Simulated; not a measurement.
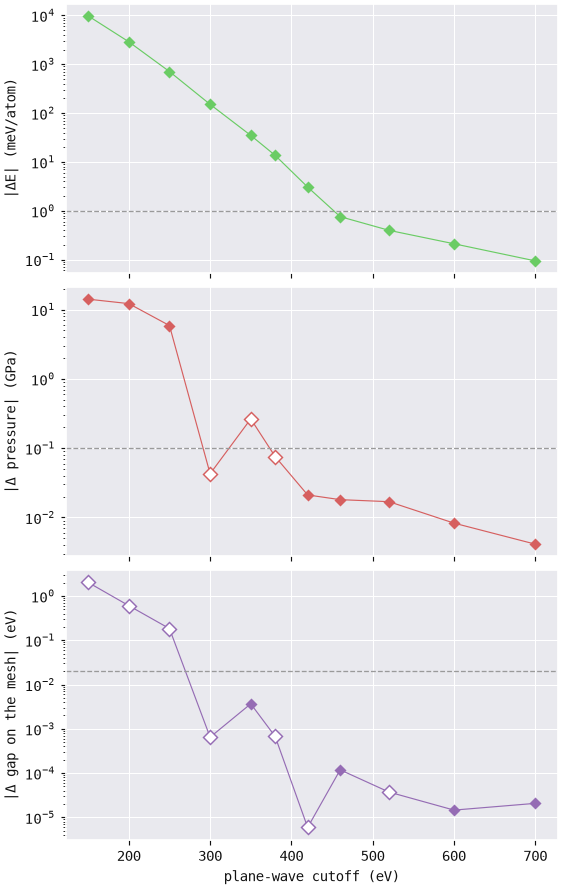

Convergence test: the plane-wave cutoff (density cutoff scaled with it) is varied and all else is held.
The run: Al3GaN4 (P-43m, 8 atoms in the cell), by the program, DFT PBE, scalar-relativistic, plane waves, PAW; 6×6×6 k-mesh, Gaussian smearing of 0.02 eV.
ΔE is the free energy less its value at the largest setting, 850 eV.
Dashed lines or grey bands mark the tolerance: 1 meV/atom, 0.1 GPa and 0.02 eV.
On logarithmic panels, open markers lie below the reference value and filled ones above.
The pressure holds the program's Pulay correction for the finite basis; without it, low cutoffs would be much further off.
Values: 150 eV, 200 eV, 250 eV, 300 eV, 350 eV, 380 eV, 420 eV, 460 eV, 520 eV, 600 eV, 700 eV and 850 eV.

Q: What is enough for the free energy to 1 meV/atom?

A: The free energy is within 1 meV/atom of the largest setting's value from 460 eV on. It is off by 9700 meV/atom at 150 eV, 150 meV/atom at 300 eV and 3.1 meV/atom at 420 eV (always above it). The smaller bases give higher energies, which fall towards the limit as the basis grows.

Q: And the pressure, to 0.1 GPa?

A: The pressure is within 0.1 GPa of the largest setting's value from 380 eV on. The agreement at 300 eV is by chance. It is off by 14 GPa at 150 eV, 5.9 GPa at 250 eV and 0.26 GPa at 350 eV.

Q: How does the gap on the mesh behave (tolerance 0.02 eV)?

A: The gap on the mesh is within 0.02 eV of the largest setting's value from 300 eV on. It is off by 2 eV at 150 eV, 0.6 eV at 200 eV and 0.18 eV at 250 eV.

Cost: 12 timed runs behind this (PBE single point; inputs of 8 atoms) took 2 to 11 s of wall time each (median 4.7 s), on 2 threads of Intel Xeon at 2.5 GHz (Skylake/Cascade Lake). Launch command: `dft run input.yaml --threads 2 --pin off --max-ram 5120MiB --backend cpu --events-out ev --progress --plain --runs-dir out`. The hosts were shared, and the program was a development build.
